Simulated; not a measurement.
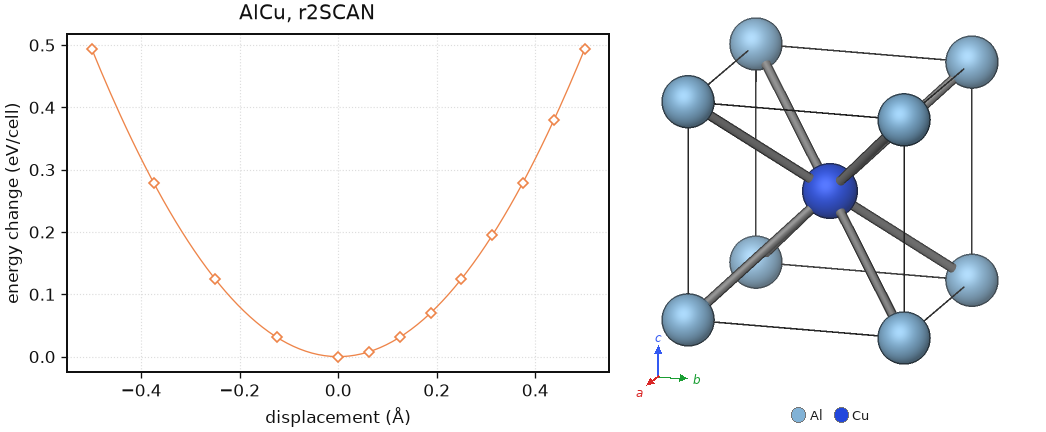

Caption: Energy change against displacement for AlCu, space group Pm-3m (No. 221). The cell is drawn beside the plot.

The points at displacement −0.375, −0.125, 0.25 and 0.5 follow from computed ones by symmetry.

The energy rises on both sides of the starting structure, which is therefore the lowest of these points. The energy change is 0.4930 eV/cell at displacement −0.5000 Å and 0.4930 eV/cell at 0.5000 Å; the lowest computed point is at displacement 0.0000 Å (0.0000 eV/cell), in a single well. The harmonic force constant k (E = k x²/2 near the start) is 3.99 eV/Å².

Calculation: all atoms of one element of a crystal moved along a line, all else fixed, by plane-wave density functional theory with PAW datasets, free energies less that of the undisturbed cell; scalar-relativistic. Level: r2SCAN, no spin polarisation.

- wave cutoff: 500 eV
- k mesh: 16×16×16
- occupations: Gaussian
- smearing width: 0.15 eV
- k shift: (0, 0, 0) (mesh steps)
- start: as given
- moved element: Cu
- direction: (0, 0, 1) (Cartesian unit vector)

The given structure:
```xyz
2
Lattice="2.9975 0.0000 0.0000 0.0000 2.9975 0.0000 0.0000 0.0000 2.9975" Properties=species:S:1:pos:R:3 pbc="T T T"
Al    0.0000    0.0000    0.0000
Cu    1.4988    1.4988    1.4988
```

Note: reference crystal is not relaxed.

Time and hardware: 9 of the runs behind this (r2SCAN single point; inputs of 2 atoms) took 22 to 48 s of wall time each (median 36 s), on one thread of AMD EPYC (Zen 3) or Arm Neoverse V1. Launch command: `dft run input.yaml --threads 1 --pin off --max-ram 2560MiB --backend cpu --events-out ev --progress --plain --runs-dir out`. The hosts were shared, so the times are rough. The program was a development build.
